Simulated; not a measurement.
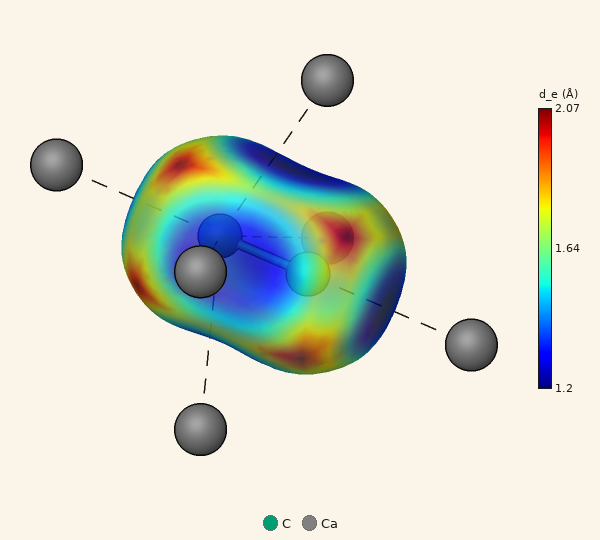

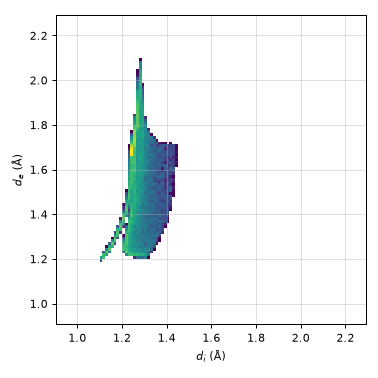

Hirshfeld surface computed for one C2 unit (covalently bonded non-metal atoms) in CaC$_{2}$ (I4/mmm, No. 139), coloured by d_e. Dashed lines lead to the closest neighbours outside. The second picture is its fingerprint plot, coloured by area on a logarithmic scale (dark little, yellow much).

The surface is where the fragment's share of the procrystal density (the sum of the densities of spherically averaged neutral Hartree-Fock atoms) equals one half. d_i and d_e are the distances from the surface to the nearest nucleus inside and outside.

The cell is taken from the geometry relaxed (final pressure about 42 GPa) with DFT PBEsol, scalar-relativistic, plane waves, PAW.

```cif
data_structure
_symmetry_space_group_name_H-M 'I4/mmm'
_symmetry_Int_Tables_number 139
_cell_length_a 3.3429
_cell_length_b 3.3429
_cell_length_c 5.8619
_cell_angle_alpha 90.000
_cell_angle_beta 90.000
_cell_angle_gamma 90.000
_cell_volume 65.51
loop_
_atom_site_label
_atom_site_type_symbol
_atom_site_symmetry_multiplicity
_atom_site_Wyckoff_symbol
_atom_site_fract_x
_atom_site_fract_y
_atom_site_fract_z
_atom_site_occupancy
Ca1 Ca 2 a 0.00000 0.00000 0.00000 1
C1 C 4 e 0.50000 0.50000 0.10603 1
```

Q: What is the shortest distance from the fragment to an atom outside it?

A: C–Ca, 2.31 Å.

Q: How is the surface shared among contacts (nearest atom inside ··· nearest atom outside)?

A: C···Ca 86 %, C···C 14 %. The surface faces 6 neighbours with more than 2 % of its area each: 6 Ca.

Q: Give the size and shape of the surface.

A: It encloses about 14.3 Å³, has an area of about 30 Å² and a globularity of 0.96 (1 for a sphere).

Q: Where does the fingerprint reach closest to the origin?

A: The smallest d_i + d_e is about 2.3 Å, which belongs to the shortest contact, C···Ca at 2.31 Å; d_e runs from 1.20 to 2.07 Å.

Time and hardware: the PBEsol cell relaxation behind this (3 atoms in its input) needed 54 s of wall time on one thread (processor not recorded). The program was a development build.
